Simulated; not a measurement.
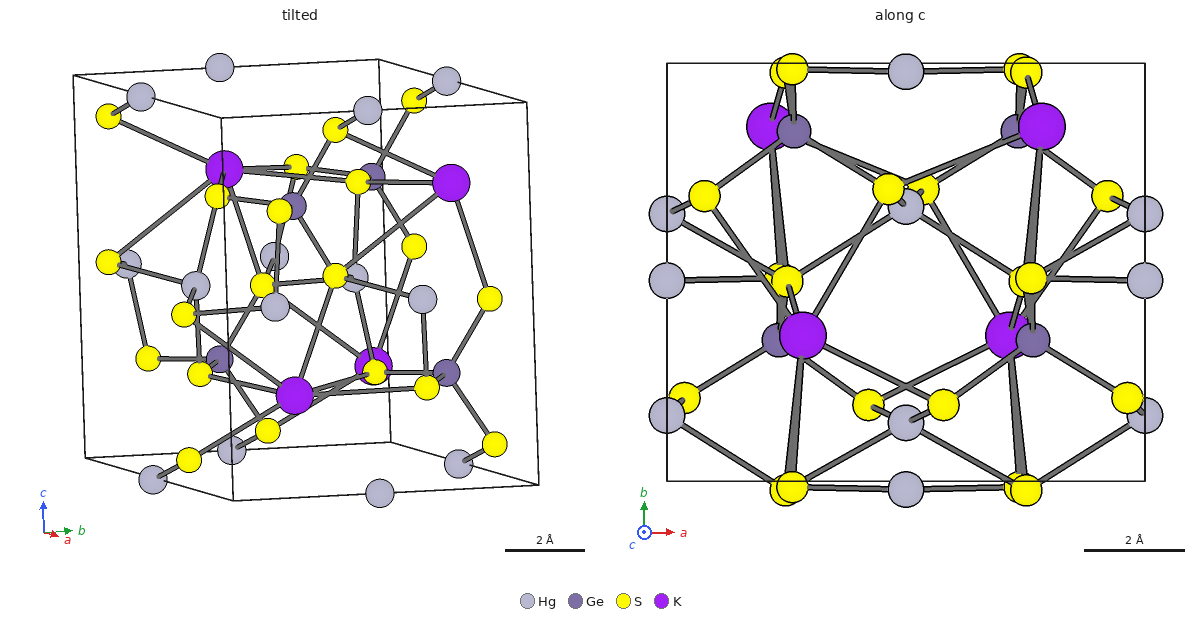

A ball-and-stick rendering, viewed slightly off an axis and along the c axis. The edges of the conventional unit cell are marked. Cell: a = 9.64 Å, b = 8.40 Å, c = 9.71 Å, α = 90.00°, β = 94.64°, γ = 90.00°.

What is drawn is a measured structure from the Crystallography Open Database, scaled to 101.5 % of the listed volume; it hasn't been relaxed. The program was used for an electronic-structure calculation on it.

> Describe the arrangement of the atoms.

Formula: K2Hg3Ge2S8. Space group: C2 (No. 5). Lattice: base-centred monoclinic. Content of the cell: 4 K, 6 Hg, 4 Ge, 16 S (Z = 2). The Ge atoms are each bonded to four S in a tetrahedral arrangement at about 2.2 Å. Hg takes three kinds of site: 2b with four S at about 2.4 to 2.8 Å; 2b with four S at about 2.5 to 2.8 Å; 2a with two S in a linear arrangement at about 2.4 Å. The bonds build a three-dimensional framework.

Theory: DFT, PAW plane waves, r2SCAN. Numerical settings: a cutoff energy of 500 eV, k-points about 0.25 Å⁻¹ apart, Gaussian smearing of 0.072 eV, no spin polarisation.

> Is the electronic structure metallic or gapped?

A semiconductor at this level, with a gap of 1.82 eV on the k-mesh.

> What does a Bader analysis give?

K +0.85 e; Hg +0.56 to +0.59 e; Ge +1.44 e; S -0.88 to -0.72 e.

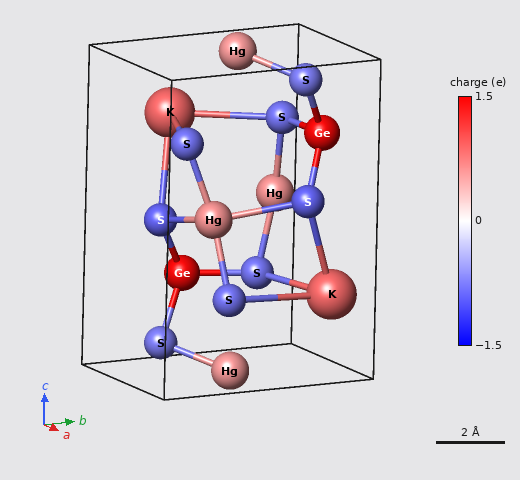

The atoms coloured by those charges. The run's cell of 15 atoms is drawn, so axes and origin can differ from the first picture.

> Do the forces and the stress vanish for this geometry?

No. The largest force is 0.15 eV/Å, on Ge. The pressure is 0.3 GPa, so the cell would expand.

The run behind this (15 atoms in its input) took 7.1 min (wall time) on one thread (processor not recorded). The program was a development build.
